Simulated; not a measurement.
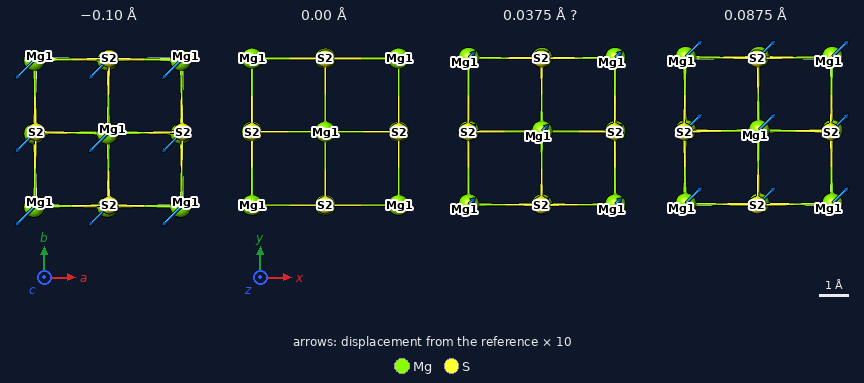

Energy scan for a crystal of MgS (Fm-3m), in which the whole Mg sublattice is shifted rigidly, along Cartesian [1 1 0], all else fixed. A ball-and-stick model of the conventional cell (4 times the calculation's cell), seen along the c axis. Blue arrows: displacements from the reference. Lengths and directions refer to the drawn axes.

Level of theory: DFT PBE, scalar-relativistic, plane waves, PAW. (plane-wave cutoff 420 eV; k-point mesh 8 × 8 × 8; occupations gaussian; smearing width 0.05 eV; no spin polarisation). Energies (free energies at the smearing named) are counted from the cell as listed in its source, which wasn't relaxed.

```tsv
displacement (Å)	energy change (meV/cell)
−0.1000	14.1
−0.0500	3.5
0.0000	0.0
0.0125	0.2
0.0250	0.9
0.0375	?
0.0625	5.5
0.0750	7.9
0.0875	10.7
```

Fill in the missing row.

A straight line between the two neighbours gives 2.4 meV/cell. A cubic through the four nearest rows (0.0125, 0.0250, 0.0625, 0.0750) gives, with Lagrange weights, (−0.3000)(0.2) + (1.0000)(0.9) + (0.5000)(5.5) + (−0.2000)(7.9) = 2.0 meV/cell. The calculation gives 2.0 meV/cell, so the cubic is right to the digits shown and the straight line 0.4 meV/cell too high, as the curve bends upwards here.

The whole profile:

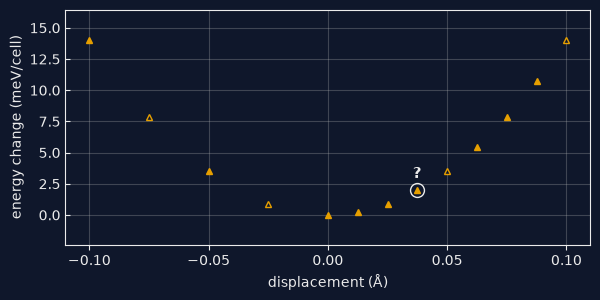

Time and hardware: 9 of the runs behind this (PBE single point; inputs of 2 atoms) took 1 to 6.6 s of wall time each (median 2.7 s), on one thread of Arm Neoverse V2 or virtual AMD Turin (Zen 5). Launch command: `dft run input.yaml --threads 1 --pin off --max-ram 2560MiB --backend cpu --events-out ev --progress --plain --runs-dir out`. The hosts were shared, so the times are rough. The program was a development build.
